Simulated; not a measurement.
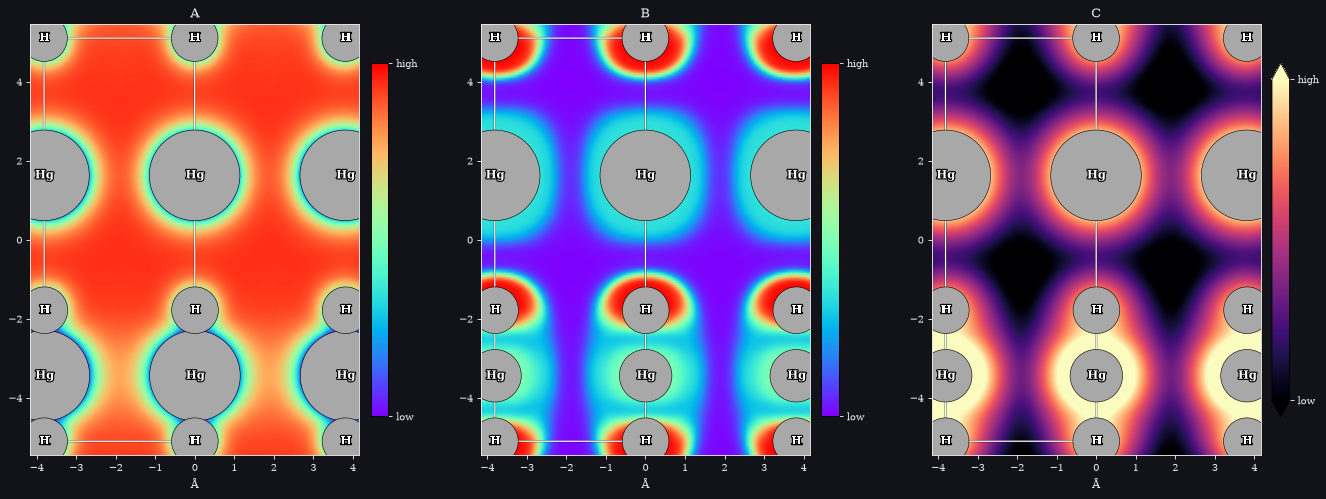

HgH: 3 fields on the (101̄) plane of the standardised cell, with unlabelled colour scales. Grey discs cover the atomic cores.

Space group P1; a cell that goes back to a database of computed crystals (as listed there, or changed since), not necessarily the ambient phase.

Level of theory: DFT PBE, scalar-relativistic, plane waves, PAW.

```
Hg H
1.0
    -5.49866   -0.21073    3.18572
     1.90860   -0.00246    3.29928
     0.16360    8.33755   -0.09867
Hg H
4 4
Direct
  0.86908 0.00000 0.24928
  0.36908 0.50000 0.24928
  0.37531 0.00154 0.75027
  0.87531 0.50154 0.75027
  0.55273 0.00226 0.90426
  0.05273 0.50226 0.90426
  0.19801 0.00080 0.59619
  0.69801 0.50080 0.59619
```

The panels show electron localisation function, electrostatic potential energy of an electron and valence pseudo-density in some order. Assign them.

Panel A: electrostatic potential energy of an electron (low next to the atoms, rising into the space between them). Panel B: electron localisation function. Panel C: valence pseudo-density.

The PBE cell relaxation behind this (4 atoms in its input) took 31 s of wall time on 2 threads of Arm Neoverse V2, with a peak memory of 0.6 GiB. The command was `dft run input.yaml --threads 2 --pin off --max-ram 5120MiB --backend cpu --events-out ev --progress --plain --runs-dir out`. The host was shared with other jobs. The program was a development build.
